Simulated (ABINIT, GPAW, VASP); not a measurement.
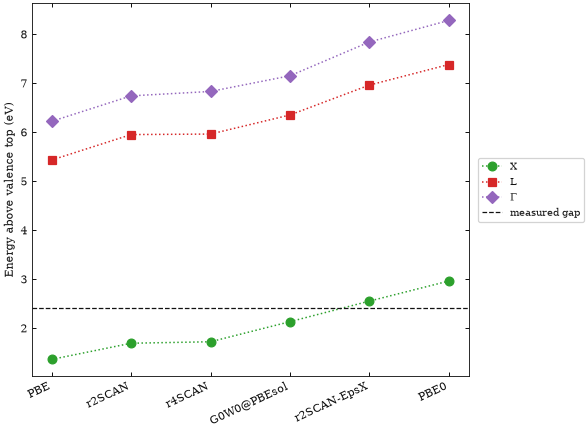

Lowest conduction level at each named k point, counted from the valence-band top at Γ, by several methods on one cell of zincblende SiC, space group F-43m (No. 216), 2 atoms in the primitive cell; cubic a = 4.358 Å. All runs are without spin-orbit coupling and carry no moments. The dashed line is the measured gap, 2.40 eV (doi:10.1038/s41598-020-64415-4).

**How far does each method lie from the measured gap?**

The misses are −1.04 eV for PBE, −0.71 eV for r2SCAN, −0.68 eV for r4SCAN, −0.27 eV for G0W0@PBEsol, +0.15 eV for r2SCAN-EpsX and +0.56 eV for PBE0. The measured value also holds zero-point and thermal shifts, which these runs lack.

**How do the methods rank at X?**

From low to high: PBE 1.36, r2SCAN 1.69, r4SCAN 1.72, G0W0@PBEsol 2.13, r2SCAN-EpsX 2.55, PBE0 2.96 eV. Too close to rank are r2SCAN against r4SCAN (different programs, potentials and cutoffs).

**Do the methods agree on which of these conduction levels is lowest?**

Yes: all put it at X.

```csv
method,program,X (eV),L (eV),Γ (eV)
PBE,ABINIT,1.36,5.43,6.22
r2SCAN,ABINIT,1.69,5.95,6.74
r4SCAN,GPAW,1.72,5.96,6.83
G0W0@PBEsol,ABINIT,2.13,6.35,7.15
r2SCAN-EpsX,VASP,2.55,6.96,7.84
PBE0,VASP,2.96,7.38,8.28
```

Settings. PBE: PseudoDojo NC SR PBE v0.5 stringent, 10×10×10 k mesh, 1116 eV cutoff, Fermi-Dirac smearing of 0.05 eV (ABINIT). r2SCAN: JTH PAW PBE v2.0, 10×10×10 k mesh, 653 eV cutoff, Fermi-Dirac smearing of 0.05 eV (ABINIT). r4SCAN: GPAW PAW data sets (gpaw-data 1.2.1), 10×10×10 k mesh, 800 eV cutoff, Fermi-Dirac smearing of 0.05 eV (GPAW). G0W0@PBEsol: PBEsol, PseudoDojo NC SR PBEsol v0.4.1 standard, 6×6×6 k mesh, 1116 eV cutoff, fixed occupations (ABINIT), G0W0 with cutoff of the screening (Ha) 6, bands in the sums 60, wave-function cutoff in the screening (Ha) 25, frequency treatment Godby-Needs plasmon pole and extrapolar completion of the band sums yes. r2SCAN-EpsX: a hybrid whose share of exact exchange is set to 1/ε∞, VASP PAW PBE potentials, release 64 (Si, C), 8×8×8 k mesh, 520 eV cutoff, Gaussian smearing of 0.02 eV (VASP). PBE0: VASP PAW PBE potentials, release 64 (Si, C), 8×8×8 k mesh, 520 eV cutoff, Gaussian smearing of 0.02 eV (VASP 6.6.1).

These are six of the 48 methods that were run on this cell. Runs that lie over 0.07 eV from the median of the programs for their method weren't drawn. The runs come from different programs and meshes, which adds differences of its own. r2SCAN, r4SCAN, r2SCAN-EpsX and PBE0: the PAW data sets were made with another functional. LDA, GGA and most meta-GGA functionals understate gaps. r2SCAN-EpsX and PBE0: the k mesh is thin for exact exchange. G0W0@PBEsol: the k mesh is thin for GW. The GW values are at finite bands, cutoffs and mesh, short of the basis limit.

Cost: r4SCAN band structure in GPAW, 86 s on one thread. The hosts were shared with other jobs, which can slow a run.
